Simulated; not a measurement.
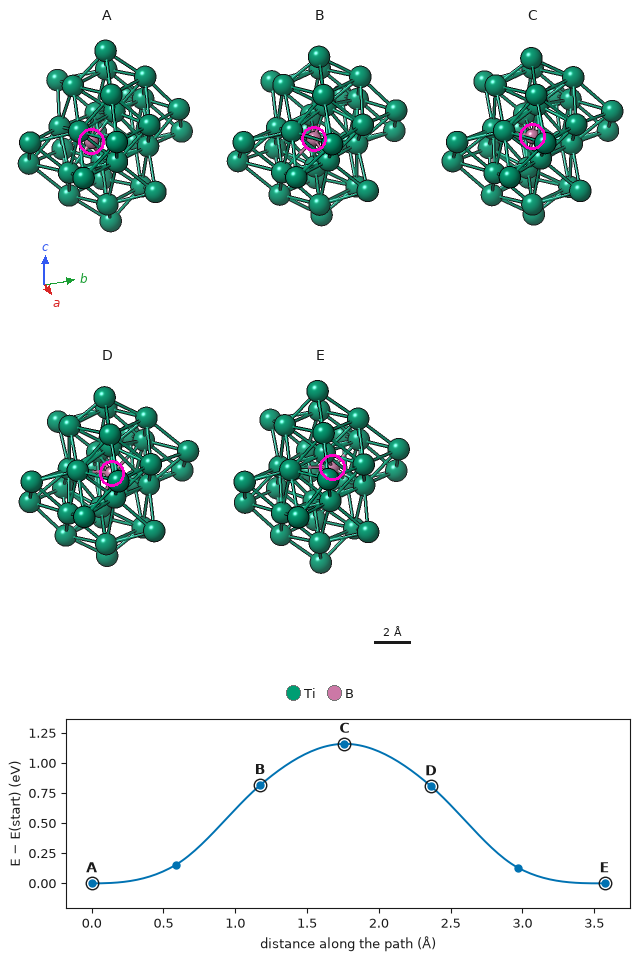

NEB run on a defect cell of composition Ti18B (19 atoms in the cell). Images are numbered from 0 (start) to 6 (end). Frames A to E are images 0, 2, 3, 4, 6. The picture is a ball-and-stick view of the atoms within 4.9 Å of the middle of the path, seen slightly off an axis. The moving atom is ringed, with any periodic copies. Bonds to atoms that aren't drawn are left out.

The calculation used an electronic-structure code, DFT PBEsol, scalar-relativistic, plane waves, PAW.

Input
```yaml
crystal:
  lattice:
    - [4.3506528002, -2.5118505654, -4.5909904469]
    - [-4.3506528002, -2.5118505654, -4.5909904469]
    - [0.0, 5.0237011307, -4.5909904469]
  atoms:
    - { symbol: Ti, position: [0.1490577845, 0.4673598524, 0.1379182574] }
    - { symbol: Ti, position: [0.7972212312, 0.4839829944, 0.4831643135] }
    - { symbol: Ti, position: [0.5014750998, 0.1318549821, 0.1313542578] }
    - { symbol: Ti, position: [0.472396501, 0.4758285728, 0.8037740647] }
    - { symbol: Ti, position: [0.1484206745, 0.1378320803, 0.468010178] }
    - { symbol: Ti, position: [0.7979338828, 0.7760772832, 0.1404256204] }
    - { symbol: Ti, position: [0.7957785168, 0.1414123425, 0.7745217069] }
    - { symbol: Ti, position: [0.4719671161, 0.8050235101, 0.4746153687] }
    - { symbol: Ti, position: [0.1344618327, 0.806087601, 0.806526187] }
    - { symbol: Ti, position: [0.2117396006, 0.1935492426, 0.8654123197] }
    - { symbol: Ti, position: [0.860699602, 0.2231545473, 0.2241630979] }
    - { symbol: Ti, position: [0.5387924878, 0.855747197, 0.8561909935] }
    - { symbol: Ti, position: [0.5204889838, 0.203185451, 0.5230180408] }
    - { symbol: Ti, position: [0.209528992, 0.8663914646, 0.1925444653] }
    - { symbol: Ti, position: [0.8686209998, 0.5150040338, 0.8645028313] }
    - { symbol: Ti, position: [0.8681543718, 0.8636586257, 0.5172049451] }
    - { symbol: Ti, position: [0.5211123784, 0.5243517421, 0.202231874] }
    - { symbol: Ti, position: [0.1942701657, 0.5307188959, 0.529964873] }
    - { symbol: B, position: [-0.0294568501, 0.0175402725, 0.0138526898] }
basis:
  ecutwfc: 420
  xc_grid: 2
kpoints:
  mp_grid: { grid: [4, 4, 4], shift: [0.5, 0.5, 0.5] }
hamiltonian:
  xc: pbesol
scf:
  occupations: { method: gaussian, width: 0.1 }
output:
  forces: true
neb:
  images: 5
  f_tol: 0.05
  max_iterations: 70
  order_check: false
  final_atoms:
    - { symbol: Ti, position: [0.1346768446, 0.4817540079, 0.1378320803] }
    - { symbol: Ti, position: [0.8045849241, 0.4823911179, 0.4673598524] }
    - { symbol: Ti, position: [0.4411883735, 0.1291118502, 0.1414123425] }
    - { symbol: Ti, position: [0.4731928537, 0.467795166, 0.806087601] }
    - { symbol: Ti, position: [0.1498309802, 0.1305545645, 0.4839829944] }
    - { symbol: Ti, position: [0.7980209244, 0.8348084331, 0.1318549821] }
    - { symbol: Ti, position: [0.8070922871, 0.1312672161, 0.7760772832] }
    - { symbol: Ti, position: [0.4704407314, 0.8057298343, 0.4758285728] }
    - { symbol: Ti, position: [0.1412820353, 0.8053004494, 0.8050235101] }
    - { symbol: Ti, position: [0.1838716118, 0.2014877051, 0.8636586257] }
    - { symbol: Ti, position: [0.8908297646, 0.1940329353, 0.2231545473] }
    - { symbol: Ti, position: [0.5228576602, 0.8721258211, 0.855747197] }
    - { symbol: Ti, position: [0.5311694979, 0.2019543332, 0.5150040338] }
    - { symbol: Ti, position: [0.1896847075, 0.8538223171, 0.203185451] }
    - { symbol: Ti, position: [0.859211132, 0.5428623253, 0.8663914646] }
    - { symbol: Ti, position: [0.8688985406, 0.8544457117, 0.5243517421] }
    - { symbol: Ti, position: [0.5320789864, 0.5450729339, 0.1935492426] }
    - { symbol: Ti, position: [0.1966315396, 0.527603499, 0.5307188959] }
    - { symbol: B, position: [-0.3194806435, 0.3038764833, 0.0175402725] }
```

Command:
```bash
dft run input.yaml --threads 4 --pin off --max-ram 8192MiB --backend cpu --events-out ev --progress --plain --runs-dir out
```

Read off the barrier and say what moves.

The B atom travels furthest, 2.51 Å from end to end, along [−1 1 0], on a path that bends up to 0.12 Å away from the straight line. At the highest image its nearest neighbour (Ti) is 2.06 Å away, against 2.13 Å at the start, and the surrounding atoms stand up to 0.44 Å off the mean of their end positions. The two ends have the same energy, and the highest point, image 3, lies 1.16 eV above the start. The band converged in 7 iterations. The largest component of the band force went from 9.4 to 0.039 eV/Å. The climbing image converged on the top of the path. Its curvatures weren't checked.

Limits of the set-up: the periodic images lie only 6.8 Å apart, so the values are limited by the cell's size.

Run time: a run of the PBEsol path search behind this (19 atoms in its input) needed 45 min of wall time on 4 threads of Arm Neoverse V1, with a peak memory of 5.1 GiB. The host was shared with other jobs. The program was a development build.
